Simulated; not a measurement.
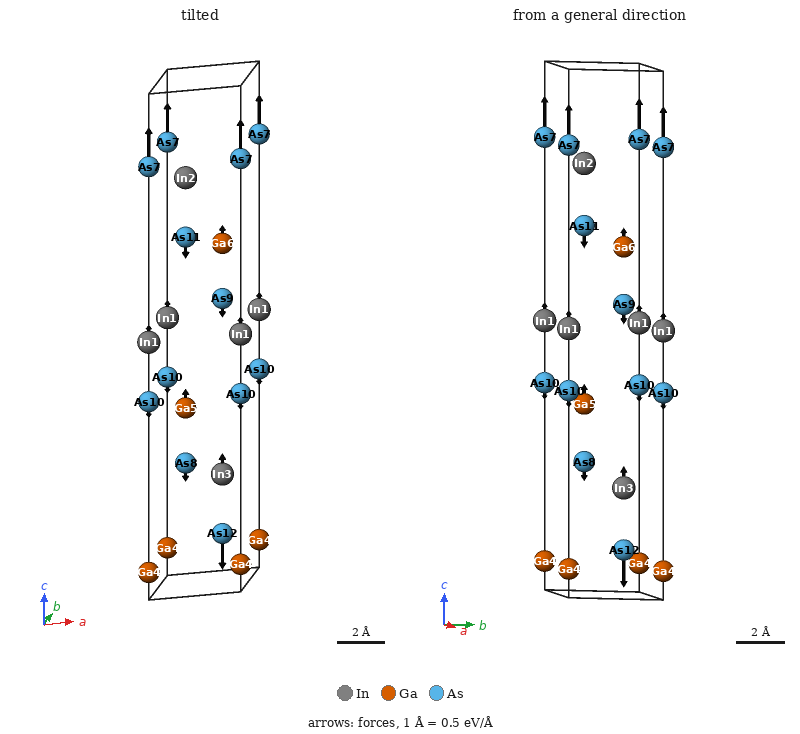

Structure drawing (spheres-only), viewed slightly off an axis and from a general direction. The parallelepiped is the simulation cell. The arrows are the computed forces on the atoms.

System: InGaAs2. Theory: DFT PBEsol, scalar-relativistic, plane waves, PAW. Numerical settings: a 420 eV plane-wave basis, k-points on a 13×13×3 grid, Gaussian smearing of 0.15 eV, no spin polarisation.

Is the structure at a minimum of the energy?

Answer. No. The atoms still feel forces of up to about 0.67 eV/Å, far above a usual threshold of 0.01 to 0.03 eV/Å.

Starting structure: a structure listed in the Materials Project. The crystal was then opened or pressed together across a cut. It went into a calculation with the program.

Time and hardware: the PBEsol single point behind this (12 atoms in its input) took 41 s of wall time on 2 threads of AMD EPYC 9R45 (Zen 5), with a peak memory of 1.6 GiB. The host was shared, so the time is rough. The program was a development build.
